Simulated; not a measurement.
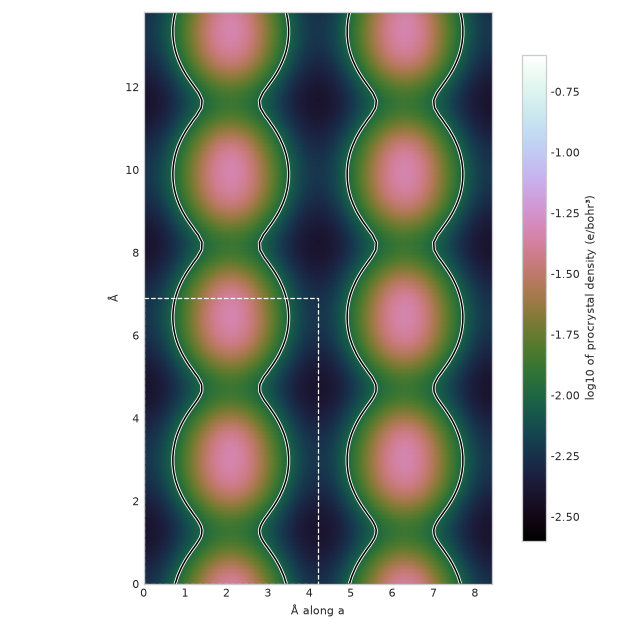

Procrystal electron density of InP (P6_3mc), computed on the section y = 0.000 (parallel to a and c; the dashed line is one cell). It is the sum of the densities of spherically averaged neutral Hartree-Fock atoms, not a self-consistent density. The black line is the 0.01 e/bohr³ contour that bounds the voids. From Rb on the atoms have core potentials, so only their outer electrons count. The usual level for crystal voids is 0.002 e/bohr³; this crystal has almost no region below it, so a higher level is used, which marks the interstitial space of lowest density.

Source of the atomic positions: coordinates from a relaxation with DFT PBE, scalar-relativistic, plane waves, PAW.

Space group P6_3mc (No. 186). a = 4.207 Å, b = 4.207 Å, c = 6.902 Å, α = 90.00°, β = 90.00°, γ = 120.00°
| atom | site | symmetry | x | y | z |
| --- | --- | --- | --- | --- | --- |
| In | 2b | 3m. | 0.6667 | 0.3333 | 0.5001 |
| P | 2b | 3m. | 0.6667 | 0.3333 | 0.8749 |

Q: What share of the cell is void by this measure?

A: The voids take about 27 % of the cell (29 Å³ of 105.8 Å³) and are bounded by about 62 Å² of surface per cell.

Q: What shape does the empty space take in three dimensions?

A: Where they connect, they form a three-dimensional network.

Q: How low does the density fall, and where?

A: To about 0.0039 e/bohr³ near 0.00, 0.00, 0.19 (fractional), 2.7 Å from the nearest nucleus.

Q: At what density do the voids first join through the crystal?

A: At about 0.0059 e/bohr³, as one-dimensional channels along [001].

A run of the PBE cell relaxation behind this (4 atoms in its input) took 35 s of wall time on one thread of Intel Xeon Platinum 8488C (Sapphire Rapids), with a peak memory of 0.44 GiB. Launch command: `dft run input.yaml --threads 1 --pin off --max-ram 2560MiB --backend cpu --events-out ev --progress --plain --runs-dir out`. The host was shared, so the time is rough. The program was a development build.
